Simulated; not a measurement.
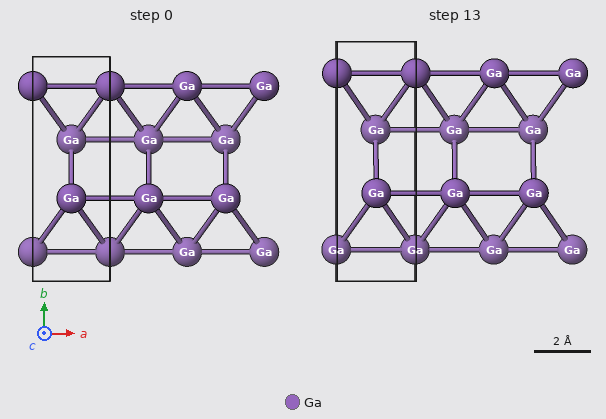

The structure of crystalline Ga (set up in C2/c) before (left) and after (right) a relaxation, at one scale.

Style: ball-and-stick. Shown: the conventional cell (2 times the calculation's cell), repeated 3 × 1 × 1 with one cell outlined, along the c axis. Lengths and directions refer to the drawn axes.

Phase: beta-Ga.

All numbers below come from DFT, RPBE, plane waves (420 eV) with PAW, scalar-relativistic.

Input
```yaml
crystal:
  lattice:
    - [1.383, -4.0265, 0.0]
    - [1.383, 4.0265, 0.0]
    - [-0.11745, 0.0, 3.32993]
  atoms:
    - { symbol: Ga, position: [0.869, 0.131, 0.25] }
    - { symbol: Ga, position: [0.131, 0.869, 0.75] }
hamiltonian:
  xc: rpbe
  pseudopotentials:
    kind: paw
    paw:
      Ga: "pseudopotentials/Ga.paw"
basis:
  ecutwfc: 420
  fft_grid_basis: typed
kpoints:
  mp_grid: { grid: [12, 12, 10], shift: [0, 0, 0] }
magnetization:
  spin_polarized: false
scf:
  occupations: { method: fermi_dirac, width: 0.1 }
relax:
  max_steps: 60
  f_tol: 0.01
  cell: {}
```

What changed between the two?

The energy falls by 20.1 meV per atom in 11 accepted moves (13 points after the start). The largest force component goes from 0.19 to under 0.0001 eV/Å. Pressure: 3.79 GPa at the start and 0.00 GPa at the end. The line search rejected the trial step at point 7 of the run, counted from 0. The SCF was repeated once at an unchanged geometry on a basis and grid sized afresh for the cell, which shifted the energy by 0.5 meV per atom at most. The largest moves relative to the cell, 0.012 Å, are those of Ga1 and Ga2. Ga1 goes along +b. The volume changes by +7.4 %, with a 2.766 → 2.821 Å (+2.0 %), b 8.053 → 8.592 Å (+6.7 %), c 3.332 → 3.286 Å (−1.4 %), β 92.0° → 90.0°. Near-neighbour distances that change, for instance: Ga1–Ga2 2.688 → 2.806 Å, Ga1–Ga2 (another image) 2.863 → 2.962 Å, Ga1–Ga1 2.766 → 2.821 Å, Ga1–Ga2 (another image) 2.920 → 2.963 Å. The space group (tolerance 0.01 Å) goes from C2/c (No. 15) to Cmcm (No. 63).

Time and hardware: the RPBE relaxation behind this (2 atoms in its input) needed 78 s (wall time) on 2 threads (processor not recorded). The program was a development build.
